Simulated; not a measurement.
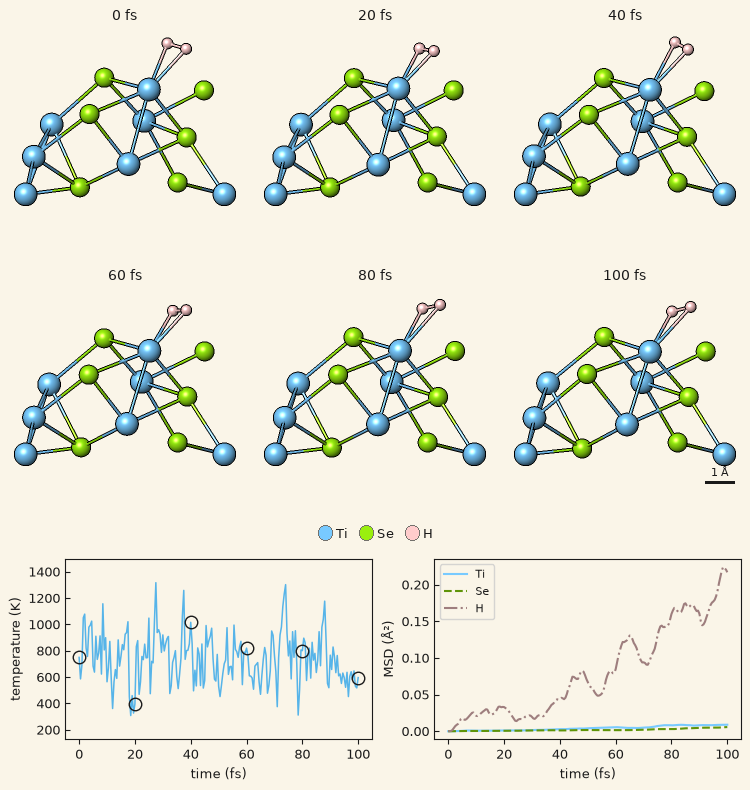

A Born-Oppenheimer molecular dynamics run of H2 on TiSe(111) (14 atoms in the cell), 100 fs long. It starts from the last geometry of an earlier run, with fresh velocities. Frames and the history of the run. The picture is a ball-and-stick view of the simulation cell, with the vacuum cut short, seen along the a axis. Bonds to atoms that aren't drawn are left out.

These are results of DFT LDA, scalar-relativistic, plane waves, PAW, not measurements. Set-up: plane-wave cutoff 420 eV; k-point mesh 2 × 2 × 1; Fermi-Dirac smearing 0.05 eV; 2 atoms held fixed; Langevin thermostat (NVT); set temperature 750 K; time step 0.5 fs; friction 1 per fs.

Input file:
```yaml
crystal:
  lattice:
    - [5.939441, 0.0, 0.0]
    - [-2.969721, 6.979032, 0.0]
    - [0.0, 0.0, 16.570559]
  atoms:
    - { symbol: Ti, position: [0.0, 0.0, 0.060348] }
    - { symbol: Ti, position: [0.81615573, 0.51767064, 0.12451753] }
    - { symbol: Se, position: [0.2158778, 0.765089, 0.0854229] }
    - { symbol: Se, position: [0.38968219, 0.27308863, 0.07535083] }
    - { symbol: Ti, position: [0.5598451, 0.04134632, 0.14013565] }
    - { symbol: Ti, position: [0.30375846, 0.59675879, 0.21603734] }
    - { symbol: Se, position: [0.77391272, 0.81034891, 0.18098769] }
    - { symbol: Se, position: [0.88708696, 0.32146779, 0.23043269] }
    - { symbol: Ti, position: [0.1504067, 0.13103312, 0.20828927] }
    - { symbol: Ti, position: [0.88208058, 0.62033866, 0.28251587] }
    - { symbol: Se, position: [0.3422275, 0.89716659, 0.28072315] }
    - { symbol: Se, position: [0.43127635, 0.39568024, 0.3074813] }
    - { symbol: H, position: [0.78727779, 0.71348913, 0.38014941] }
    - { symbol: H, position: [0.91977596, 0.80752491, 0.36867318] }
basis:
  ecutwfc: 420.0
kpoints:
  mp_grid: { grid: [2, 2, 1] }
hamiltonian:
  xc: lda
scf:
  occupations: { method: fermi_dirac, width: 0.05 }
  lower_state_search: "off"
  max_iter: 50
md:
  timestep: 0.5
  n_steps: 200
  ensemble: nvt_langevin
  temperature: 750.0
  initial_velocities: maxwell_boltzmann
  seed: 710022
  friction: 1.0
  constraints: [{ sites: [0, 2] }]
```

Run as
```bash
dft run input.yaml --threads 2 --pin off --max-ram 5120MiB --backend cpu --events-out ev --progress --plain --runs-dir out
```

Describe the run.

Answer. The mean temperature in the second half is 723 K (standard deviation 180 K). The potential energy still changes at the end, so equilibrium isn't shown. The potential energy in the second half lies on average 6.8 meV per atom above the first frame. Root-mean-square distances from the starting positions over the second half, with the common drift of all atoms taken out: H 0.36 Å, Ti 0.08 Å, Se 0.05 Å. The run lasts only 100 fs, too short to tell vibration from diffusion. The friction is so strong that the slow modes are overdamped, and the motion no longer resembles free dynamics.

Limits of the set-up: the periodic images lie only 5.9 Å apart, so the values are limited by the cell's size.

The run took 18 min on 2 threads of Arm Neoverse V2, with other jobs on the host, peak memory 1.2 GiB.
